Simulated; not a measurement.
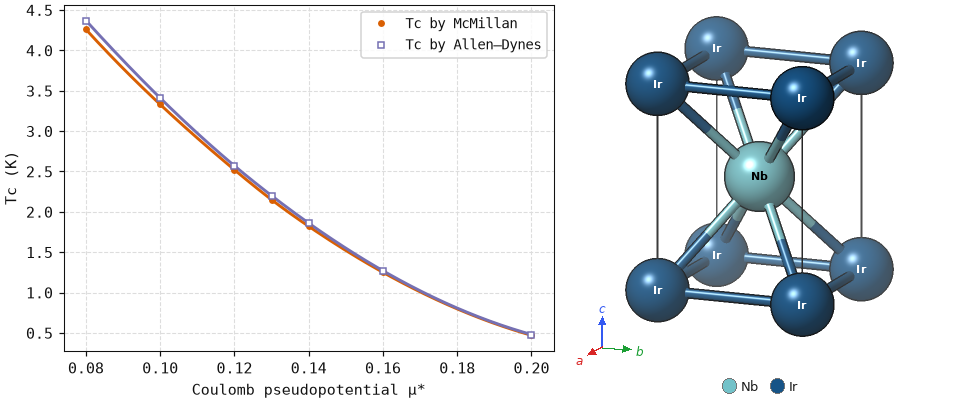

Plotted: Tc by McMillan and Tc by Allen–Dynes against Coulomb pseudopotential μ* for NbIr, space group P4/mmm (No. 123). The cell is drawn beside the plot.

The given structure:
```
CELL_PARAMETERS angstrom
2.83872 0.00000 0.00000
0.00000 2.83872 0.00000
0.00000 0.00000 3.86111
ATOMIC_POSITIONS crystal
Nb 0.50000 0.50000 0.50000
Ir 0.00000 0.00000 0.00000
```

Calculation: plane-wave density functional theory, PAW datasets, Methfessel-Paxton smearing 0.2 eV: electron-phonon coupling from a displaced supercell and closed forms of the transition temperature against the Coulomb pseudopotential; spin fluctuations left out. Level: PBEsol, no spin polarisation.

- PAW set: soft_2
- wave cutoff: 420 eV
- k mesh: 12×12×10
- supercell: (2, 2, 2)
- fine mesh: 24×24×20

Read off the course of the Tc by McMillan.

It falls from 4.26 K at Coulomb pseudopotential μ* 0.08 to 0.47 K at 0.20.

Read off the course of the Tc by Allen–Dynes.

It falls from 4.37 K at Coulomb pseudopotential μ* 0.08 to 0.48 K at 0.20.

Limits of the calculation: no spin-orbit coupling, which matters for these elements; not converged in the fine mesh; small supercell, couplings not converged in it.

The computed values:

| Coulomb pseudopotential μ* | Tc by McMillan (K) | Tc by Allen–Dynes (K) |
| --- | --- | --- |
| 0.08 | 4.26 | 4.37 |
| 0.10 | 3.33 | 3.41 |
| 0.12 | 2.52 | 2.57 |
| 0.13 | 2.15 | 2.20 |
| 0.14 | 1.82 | 1.86 |
| 0.16 | 1.25 | 1.27 |
| 0.20 | 0.47 | 0.48 |

The PBEsol phonon run behind this took 67 s of wall time on 8 threads of AMD EPYC 9R45 (Zen 5), with a peak memory of 3.2 GiB. Command: `dft run input.yaml --threads 8 --pin off --max-ram 15360MiB --backend cpu --events-out ev --progress --plain --runs-dir out`. The host was shared, and the program was a development build.
